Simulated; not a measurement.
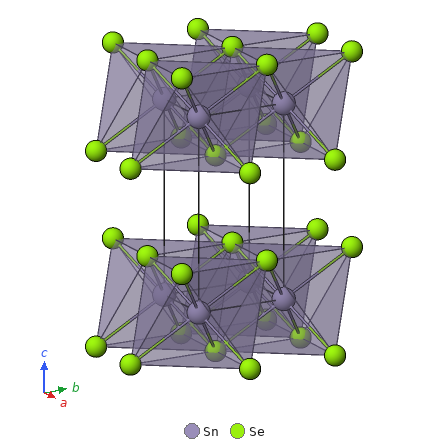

System: SnSe₂, space group P-3m1 (No. 164). The picture shows the cell.

Structure:
```
CELL_PARAMETERS angstrom
3.81100 0.00000 0.00000
-1.90550 3.30042 0.00000
0.00000 0.00000 6.13700
ATOMIC_POSITIONS crystal
Sn 0.00000 0.00000 0.00000
Se 0.33333 0.66667 0.25000
Se 0.66667 0.33333 0.75000
```

Computed with an electronic-structure code: one atom of a crystal moved over a plane, all else fixed, by plane-wave density functional theory with PAW datasets, free energies less that of the undisturbed cell. Level: PBE, no spin polarisation.

wave cutoff 420 eV; k mesh 12×12×6; occupations Gaussian; smearing width 0.05 eV; k shift (0, 0, 0) (mesh steps); start as given; moved atom 2; direction 1 (1, 0, 0) (Cartesian unit vector); direction 2 (0, 1, 0) (Cartesian unit vector).

Predict the map of the energy change over displacement d2 and displacement d1. The grid: displacement d2 −0.45, −0.225, 0, 0.225, 0.45 Å; displacement d1 −0.45, −0.225, 0, 0.225, 0.45 Å.

At the origin the energy is lower than all eight neighbouring grid points, so a minimum lies at or close to the given structure. The energy change is least, 0.00 eV/cell, at displacement d2 of 0 Å and displacement d1 of 0 Å, and largest, 1.15 eV/cell, at displacement d2 of 0.45 Å and displacement d1 of −0.45 Å (and at equivalent points).

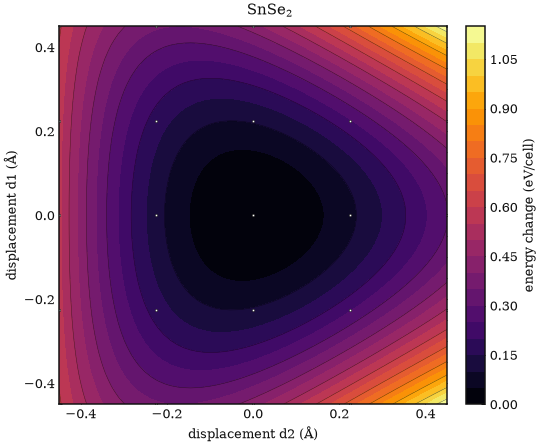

Limits of the calculation: gap closes along the scan on a mesh chosen for the insulator; reference crystal is not relaxed.

Cost: 15 of the runs behind this (PBE single point; inputs of 3 atoms) took 14 to 40 s of wall time each (median 32 s), on one thread of Arm Neoverse V1 or Intel Xeon 6975P-C (Granite Rapids). Launch command: `dft run input.yaml --threads 1 --pin off --max-ram 2560MiB --backend cpu --events-out ev --progress --plain --runs-dir out`. The hosts were shared with other jobs. The program was a development build.
